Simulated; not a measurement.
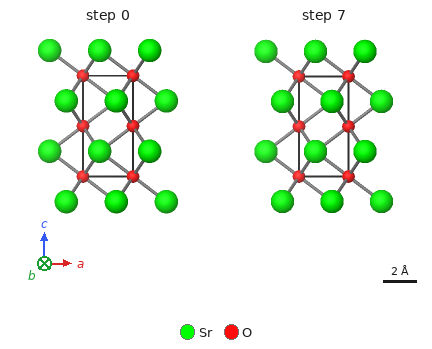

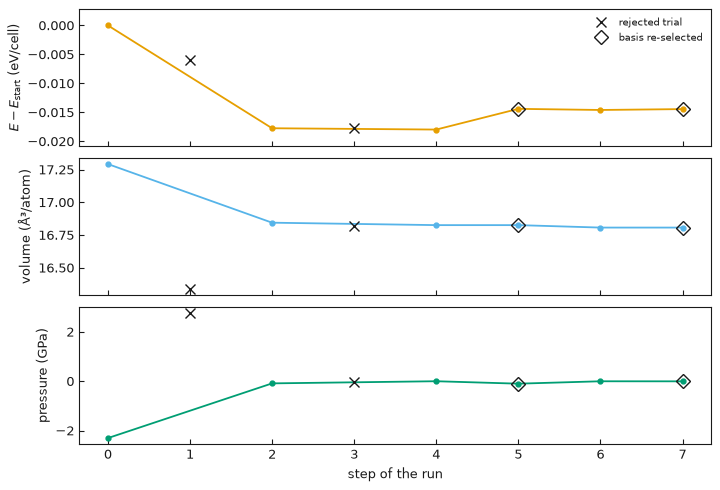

First and last geometry of a relaxation of solid SrO (set up in P6_3/mmc), with the history of the run. The picture is a ball-and-stick view of the cell of the calculation, seen along the b axis.

Case: relaxed again under DFT PBE+D3(BJ), scalar-relativistic, plane waves, PAW.

All numbers below come from an electronic-structure code, DFT PBE+D3(BJ), scalar-relativistic, plane waves, PAW. (plane-wave cutoff 420 eV; k-point mesh 9 × 9 × 4; occupations gaussian; smearing width 0.02 eV; no spin polarisation; cell and atoms relaxed; force threshold 0.005 eV/Å; at most 50 steps)

Question: Read the history and describe the run.

Answer: It converged. Over 3 accepted moves (7 points after the start) the energy falls by 14.4 meV per cell of the calculation. All forces vanish by symmetry, so only the cell relaxes. The pressure goes from −2.30 to −0.01 GPa. The line search rejected the trial steps at points 1, 3 of the run, counted from 0. At 2 points the geometry stayed and the basis and grid were re-selected for the new cell (energy shift of 3.6 meV per cell of the calculation at most each time). The atoms keep their places relative to the cell (all moves are under 0.005 Å). The volume changes by −2.8 %, with a = b 3.577 → 3.540 Å (−1.0 %), c 6.243 → 6.194 Å (−0.8 %). Near-neighbour distances that change, for instance: Sr–Sr 3.577 → 3.540 Å, O–Sr 2.589 → 2.564 Å. The space group stays P6_3/mmc (No. 194).

Time and hardware: the PBE+D3(BJ) cell relaxation behind this (4 atoms in its input) took 25 s of wall time on one thread of Arm Neoverse V1. Command: `dft run input.yaml --threads 1 --pin off --max-ram 2560MiB --backend cpu --events-out ev --progress --plain --runs-dir out`. The host was shared with other jobs. The program was a development build.
